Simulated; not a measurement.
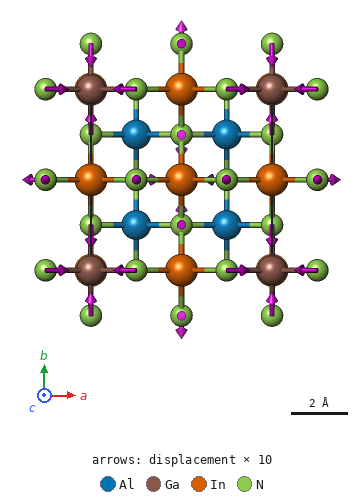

This is a relaxation of crystalline Al$_{4}$In$_{3}$GaN$_{8}$ (set up in I-4m2). The starting structure is drawn; purple arrows show the displacements, magnified 10 times.

The picture is a ball-and-stick view of the conventional cell (2 times the calculation's cell), seen along the c axis. Lengths and directions refer to the drawn axes.

Case: 3 of 4 Ga sites taken by In, cell and atoms relaxed.

Computed with an electronic-structure code, DFT r2SCAN, scalar-relativistic, plane waves, PAW. Set-up: plane-wave cutoff 500 eV; k-point mesh 6 × 6 × 6; occupations gaussian; smearing width 0.02 eV; no spin polarisation; cell and atoms relaxed; force threshold 0.015 eV/Å; at most 60 steps.

Question: What happened in the run?

Answer: The largest moves relative to the cell, 0.095 Å, are those of N atoms. Largest moves by element: N 0.095 Å, Al 0.009 Å, In 0.005 Å. Ga stays in place. Cell: a = b 6.507 → 6.519 Å (+0.2 %), c 9.290 → 9.278 Å (−0.1 %). Volume +0.2 %. Among the contacts that change: Ga–N 2.092 → 2.002 Å, In–N 2.092 → 2.140 Å, Al–N 1.913 → 1.943 Å, Al–N 1.913 → 1.889 Å. Among the angles between lasting bonds that change: N–Al–N 106.1° → 111.0°, N–In–N 102.1° → 106.6°, Al–N–Ga 109.3° → 112.0°. The space group stays I-4m2 (No. 119). After 5 accepted moves (6 points after the start) the energy has fallen by 26.2 meV per atom. The largest force component goes from 1.7 to 0.0026 eV/Å. Pressure: 1.49 GPa at the start and 0.01 GPa at the end. At 1 point the geometry stayed and the basis and grid were re-selected for the new cell (energy shift of less than 0.05 meV per atom at most each time). The run took 3.1 min on 2 threads of Intel(R) Xeon(R) 6975P-C (Granite Rapids), with other jobs on the host, peak memory 1.1 GiB.
